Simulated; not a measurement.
Here is a crystal structure:

```cif
data_structure
_symmetry_space_group_name_H-M 'P 1'
_symmetry_Int_Tables_number 1
_cell_length_a 4.2484
_cell_length_b 4.2484
_cell_length_c 6.8844
_cell_angle_alpha 90.000
_cell_angle_beta 90.000
_cell_angle_gamma 120.000
_cell_volume 107.61
loop_
_atom_site_label
_atom_site_type_symbol
_atom_site_fract_x
_atom_site_fract_y
_atom_site_fract_z
_atom_site_occupancy
Cd1 Cd 0.00000 0.00000 0.00000 1
I1 I 0.33333 0.66667 0.24956 1
I2 I 0.66667 0.33333 0.75044 1
```

Q: Give a crystallographic description of this input.

A: Its composition is CdI$_{2}$. The symmetry is that of P-3m1 (No. 164), on a primitive hexagonal lattice. Prototype: cadmium iodide (CdI₂, 1T) type. It has 3 atoms to the cell (1 Cd, 2 I). The polyhedra are CdI6 octahedra; they share edges. Cd sits among six I in an octahedral arrangement at 2.99 Å. Each I atom has three Cd in a trigonal pyramidal arrangement at 2.99 Å around it. The contacts within bonding distance build CdI2 layers parallel to (001).

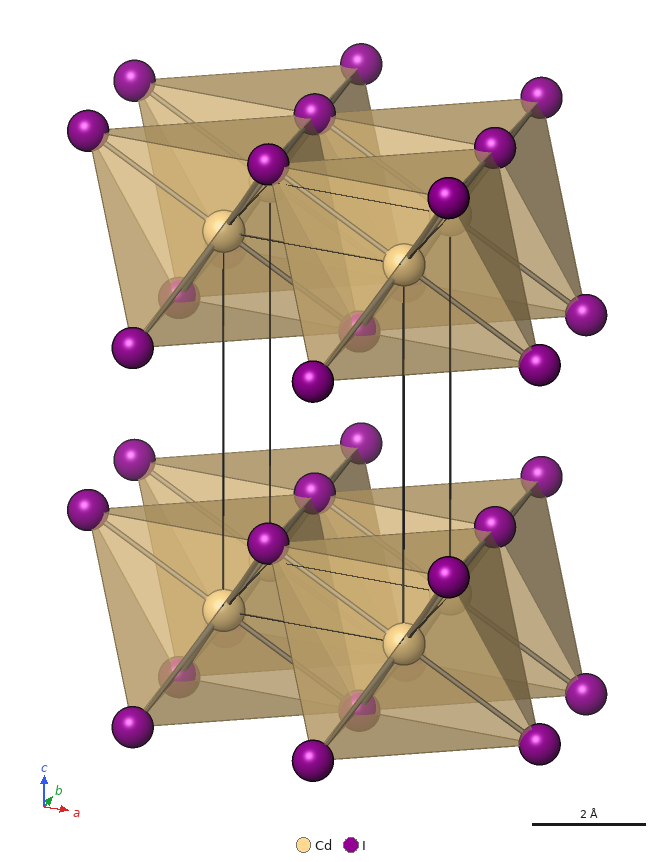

Drawn in the polyhedral manner and seen slightly off an axis. One conventional unit cell is outlined, and atoms on its boundary appear in each equivalent place. Some neighbours outside the box are added.

The structure was taken from a structure as deposited in the Crystallography Open Database. Earlier steps of the study may have refined or changed the cell and positions. It was set up as input for a calculation with the program.

The run behind this (3 atoms in its input) was stopped at its time limit after 43 min of wall time on one NVIDIA H100 GPU, with one thread of AMD EPYC 7R13 (Zen 3). The host was shared, so the time is rough. The program was a development build.
